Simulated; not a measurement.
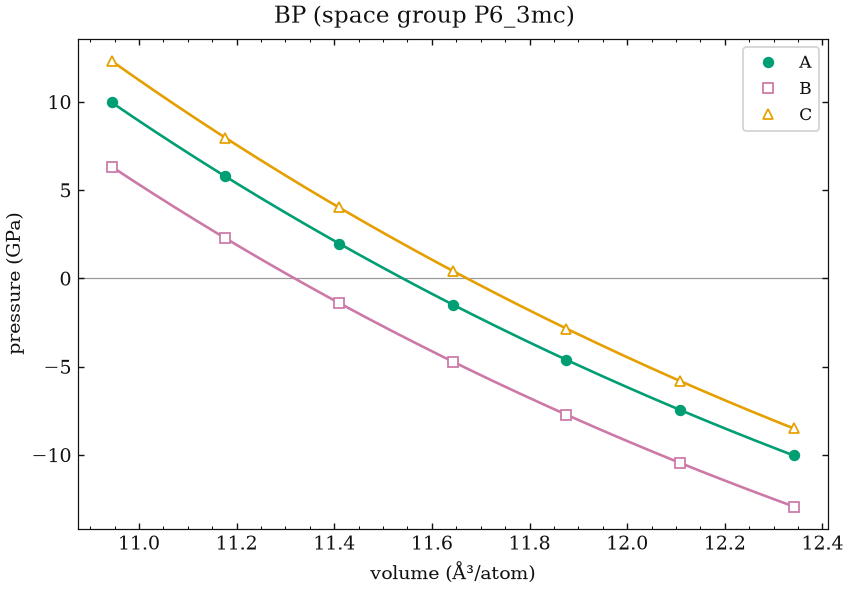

The plot gives the computed pressure against volume, with one curve for each functional, for BP (space group P6_3mc). The labels are replaced by letters. In alphabetical order the cases are: LDA; PBEsol; r2SCAN.

Method: all-electron LAPW DFT, no spin polarisation; energies at scaled volumes of the given cell, shape and fractions fixed, counted from the fit's minimum, third-order Birch-Murnaghan fit. All runs: no spin polarisation.

```csv
setting,value
k mesh,10×10×5
occupations,Fermi–Dirac
smearing width,0.05 eV
potentials,"all electron LAPW, scalar relativistic"
```

Q: Which letter stands for which functional?

A: A: PBEsol; B: LDA; C: r2SCAN.

Limits of the calculation: shape and atomic fractions are frozen while scaling, which makes layered, chain and framework solids too stiff.

Wall-clock times with 4 atoms in the input: LDA equation of state, 59 s; PBEsol equation of state, 60 s; r2SCAN equation of state, 67 s. They ran on 2 threads of Arm Neoverse V1. This isn't a like-for-like benchmark. The hosts were shared, so the times are rough. The program was a development build.
